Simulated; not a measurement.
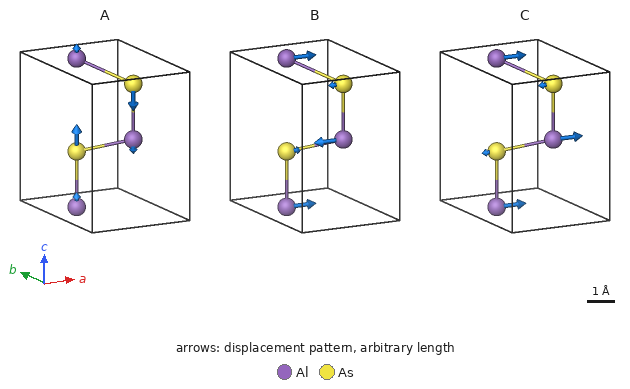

Modes of crystalline AlAs relaxed at 8 GPa, space group P6₃mc (No. 186), at the zone centre (one member of each degenerate set). The blue arrows are the displacements of the atoms (eigenvector over the root of the mass), of arbitrary overall length and sign. Style: ball-and-stick. Shown: the cell of the calculation, from a free direction.

Computed with DFT LDA, scalar-relativistic, plane waves, PAW.

Frequencies are those without the non-analytic (LO–TO) term.

Q: Which are infrared-active and which Raman-active?

A: A is B₁, silent by symmetry (neither infrared- nor Raman-active) (226 cm⁻¹). B is E₂, Raman-active by symmetry (390 cm⁻¹). C is E₁, infrared- and Raman-active by symmetry (395 cm⁻¹).

Cost: the LDA phonon run behind this needed 6.2 min (wall time) on one thread of Arm Neoverse V1, with a peak memory of 1.4 GiB. The host was shared with other jobs. The program was a development build.
